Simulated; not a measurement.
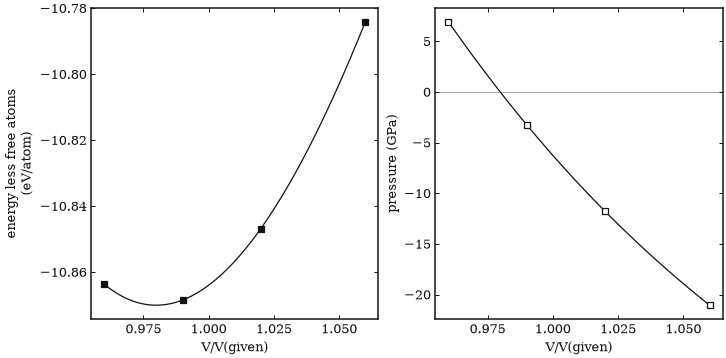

Plotted: energy less free atoms and pressure against V/V(given) for HfIr₃, space group Pm-3m (No. 221).

The given structure:
```yaml
crystal:
  lattice:
    - [3.92600, 0.00000, 0.00000]
    - [0.00000, 3.92600, 0.00000]
    - [0.00000, 0.00000, 3.92600]
  atoms:
    - { symbol: Hf, position: [0.00000, 0.00000, 0.00000] }
    - { symbol: Ir, position: [0.00000, 0.50000, 0.50000] }
    - { symbol: Ir, position: [0.50000, 0.00000, 0.50000] }
    - { symbol: Ir, position: [0.50000, 0.50000, 0.00000] }
```

How it was computed, with an electronic-structure code: periodic Kohn-Sham DFT of a crystal at fixed atoms, scaled to the stated factor times the given cell; pressure positive in compression, energy less spherical unpolarised free atoms. Level: LDA.

method all-electron LAPW; relativity scalar; k mesh 11×11×11; occupations Fermi–Dirac; smearing width 0.05 eV; basis error target 1 (meV/atom); nucleus Gaussian.

V(given) is 15.13 Å³/atom.

Q: Where is the energy less free atoms lowest, and are there other minima?

A: The lowest computed point is at V/V(given) 0.99 (−10.8685 eV/atom), and no other minimum shows among the points.

Q: What does the pressure do across the range?

A: It falls from 6.9 GPa at V/V(given) 0.96 to −21.0 GPa at 1.06, and changes sign near 0.98.

Keep in mind: no spin-orbit coupling on heavy atoms.

The computed values:

```tsv
V/V(given)	energy less free atoms (eV/atom)	pressure (GPa)
0.96	-10.8637	6.9
0.99	-10.8685	-3.2
1.02	-10.8468	-11.8
1.06	-10.7841	-21.0
```

Run times: 4 timed runs behind this (inputs of 4 atoms) needed 2.9 to 3.1 min of wall time each, on one thread of Arm Neoverse V2. Launch command: `dft run input.yaml --threads 1 --pin off --max-ram 4096MiB --backend cpu --events-out ev --progress --plain --runs-dir out`. The hosts were shared, and the program was a development build.
